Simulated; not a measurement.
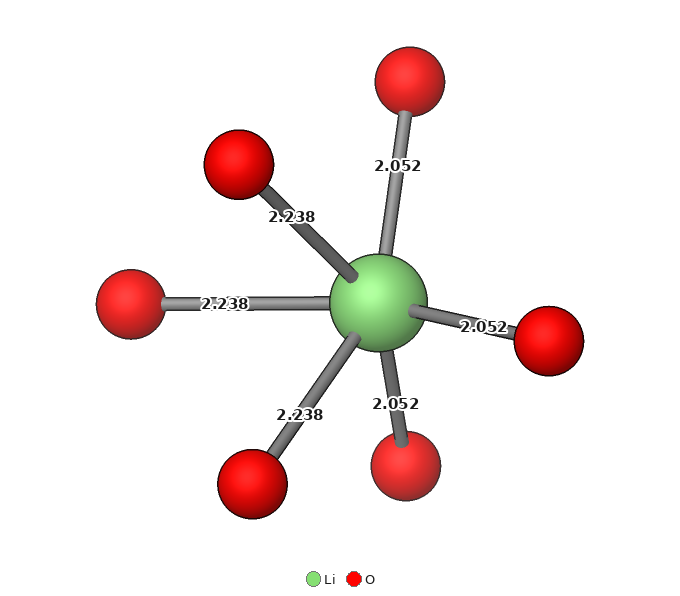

The surroundings of site Li1 (at 0.667, 0.333, 0.037) in LiNbO3 (R3c, No. 161), with bond lengths in Å.

Origin of the cell: the end point of a relaxation with DFT, PAW plane waves, pbesol.

```
CELL_PARAMETERS angstrom
5.13490 0.00000 0.00000
-2.56745 4.44695 0.00000
0.00000 0.00000 13.82509
ATOMIC_POSITIONS crystal
Li 0.66667 0.33333 0.03722
Li 0.00000 0.00000 0.20389
Nb 0.66667 0.33333 0.31957
Nb 0.33333 0.66667 0.15291
O 0.61996 0.63063 0.25532
O 0.01068 0.38004 0.25532
O 0.36937 0.98932 0.25532
O 0.67734 0.96397 0.08866
O 0.03603 0.71338 0.08866
O 0.28662 0.32266 0.08866
Li 0.33333 0.66667 0.37055
Li 0.66667 0.33333 0.53722
Nb 0.33333 0.66667 0.65291
Nb 0.00000 0.00000 0.48624
O 0.28662 0.96397 0.58866
O 0.67734 0.71338 0.58866
O 0.03603 0.32266 0.58866
O 0.34401 0.29730 0.42199
O 0.70270 0.04671 0.42199
O 0.95329 0.65599 0.42199
Li 0.00000 0.00000 0.70389
Li 0.33333 0.66667 0.87055
Nb 0.00000 0.00000 0.98624
Nb 0.66667 0.33333 0.81957
O 0.95329 0.29730 0.92199
O 0.34401 0.04671 0.92199
O 0.70270 0.65599 0.92199
O 0.01068 0.63063 0.75532
O 0.36937 0.38004 0.75532
O 0.61996 0.98932 0.75532
```

Bond valence s = exp((R0 − d)/b), R0 fitted to published crystal structures with b = 0.37 Å; R0 in Å: Li+–O 1.449.

Question: Calculate the bond-valence sum of Li1 from the bonds drawn.

Answer: 3 × 0.196 + 3 × 0.119 = 0.94 v.u., against a formal valence of 1: a close match.

Further R0 (Å): Nb5+–O 1.908.

Question: And over the whole structure?

Answer:
| site | x, y, z | formal valence | bond-valence sum | difference |
| --- | --- | --- | --- | --- |
| Li1 | 0.667, 0.333, 0.037 | +1 | 0.99 | -0.01 |
| Nb1 | 0.667, 0.333, 0.320 | +5 | 5.01 | 0.01 |
| O1 | 0.620, 0.631, 0.255 | −2 | 2.00 | 0.00 |

These sums include all anions within 5 Å. The global instability index (root mean square of the differences over all atoms) is 0.01 v.u.: little strain.

Cost: the run behind this (10 atoms in its input) took 79 s of wall time on 2 threads of Intel Xeon Platinum 8488C (Sapphire Rapids), with a peak memory of 0.44 GiB. Launch command: `dft run input.yaml --threads 2 --pin off --max-ram 2560MiB --backend cpu --events-out ev --progress --plain --runs-dir out`. The host was shared, and the program was a development build.
